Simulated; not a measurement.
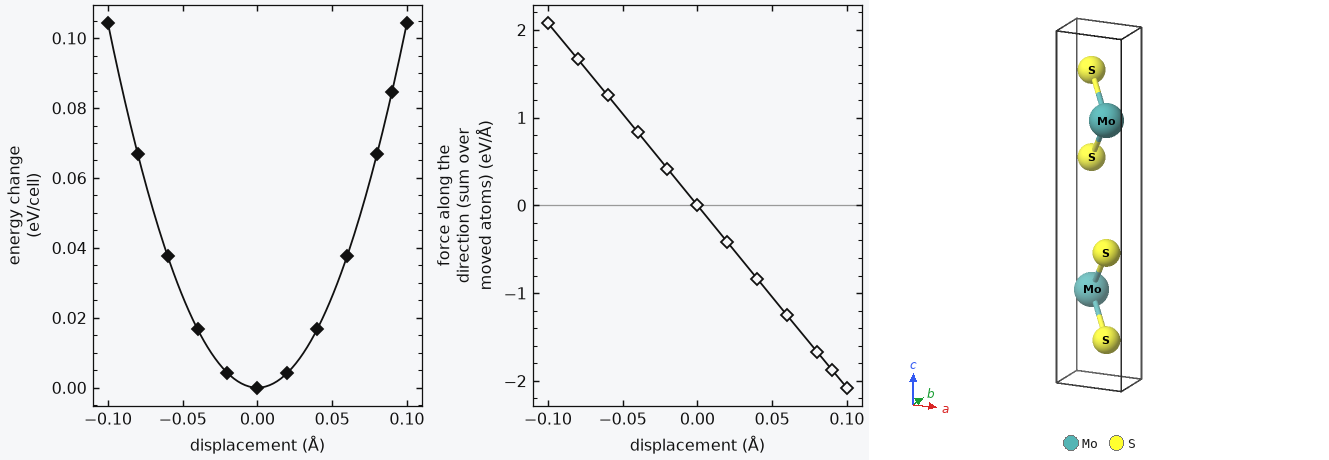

Calculation: one atom of a crystal moved along a line, all else fixed, by plane-wave density functional theory with PAW datasets, free energies less that of the undisturbed cell; scalar-relativistic. Level: PBEsol, no spin polarisation.

| setting | value |
| --- | --- |
| wave cutoff | 420 eV |
| k mesh | 12×12×2 |
| occupations | Gaussian |
| smearing width | 0.05 eV |
| k shift | (0, 0, 0) (mesh steps) |
| start | relaxed |
| moved atom | 1 |
| direction | (−0.5, −0.866, 0) (Cartesian unit vector) |

Structure:
```xyz
6
Lattice="3.1414 0.0000 0.0000 -1.5707 2.7206 0.0000 0.0000 0.0000 12.5788" Properties=species:S:1:pos:R:3 pbc="T T T"
Mo    0.0000    1.8137    3.1447
Mo    1.5707    0.9069    9.4341
S     0.0000    1.8137    7.8750
S     1.5707    0.9069    1.5856
S     0.0000    1.8137   10.9932
S     1.5707    0.9069    4.7038
```

Caption: Energy change and force along the direction (sum over moved atoms) against displacement for MoS₂, space group P6_3/mmc (No. 194). The cell is drawn beside the plot.

The points at displacement −0.08, −0.04, 0.02, 0.06 and 0.1 follow from computed ones by symmetry.

The energy rises on both sides of the starting structure, which is therefore the lowest of these points. The energy change is 0.1043 eV/cell at displacement −0.10 Å and 0.1043 eV/cell at 0.10 Å; the lowest computed point is at displacement 0.00 Å (0.0000 eV/cell), in a single well. The force along the direction (sum over moved atoms) falls from 2.08 eV/Å at displacement −0.10 Å to −2.08 eV/Å at 0.10 Å, and changes sign near 0.00 Å. The harmonic force constant k (E = k x²/2 near the start) is 20.9 eV/Å².

Run times: 7 of the runs behind this (PBEsol single point; inputs of 6 atoms) took 4.8 to 34 s of wall time each (median 28 s), on one thread of Intel Xeon Platinum 8488C (Sapphire Rapids). Launch command: `dft run input.yaml --threads 1 --pin off --max-ram 2560MiB --backend cpu --events-out ev --progress --plain --runs-dir out`. The hosts were shared with other jobs. The program was a development build.
